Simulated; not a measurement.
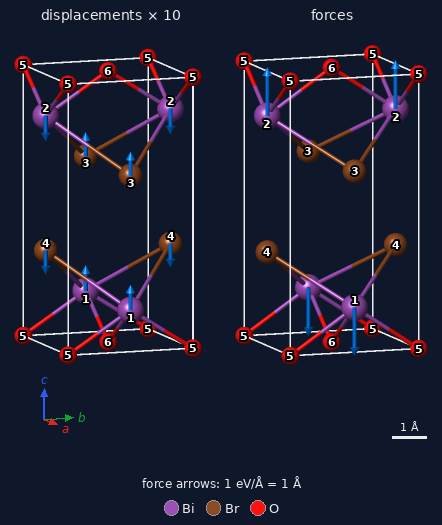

Left: a crystal of BiBrO (set up in P4/nmm) in its unrelaxed database cell, with blue arrows for the displacements applied to it (without the part that the change of the cell carries along). Right: the displaced structure with the computed forces. Besides, the cell is strained by +1.3 % along c and +2.8 % across it (volume +7.0 %). Style: ball-and-stick. Shown: the cell of the calculation, slightly off an axis.

These are results of DFT PBE, scalar-relativistic, plane waves, PAW, not measurements. Settings: plane-wave cutoff 420 eV; k-point mesh 8 × 8 × 4; occupations gaussian; smearing width 0.02 eV; no spin polarisation.

Describe the distortion and the response.

Answer. Atoms are displaced by up to 0.08 Å (root mean square over those that move 0.07 Å) relative to the cell: Bi1 0.08 Å along +c, Br4 0.07 Å along −c. No relaxation follows. Energy change: +15.2 meV per atom. Pressure: 3.4 GPa before, −3.4 GPa after. The principal stresses (compression positive) are −3.0 GPa along c and −3.6 GPa across it. The largest forces, 1.5 eV/Å, act on Bi1 and Bi2; on Bi1 it points along −c. The forces mostly point back along the displacements (cosine −0.77). The gap on the k-mesh goes from 2.19 to 2.14 eV. Near-neighbour distances before and after: Bi–O 2.320 → 2.416 Å, Bi–Br 3.199 → 3.206 Å. The space group stays P4/nmm (No. 129).

Of two timed runs behind this (PBE single point; inputs of 6 atoms), the shorter took 24 s of wall time and the longer 27 s, on one thread (processor not recorded). The program was a development build.
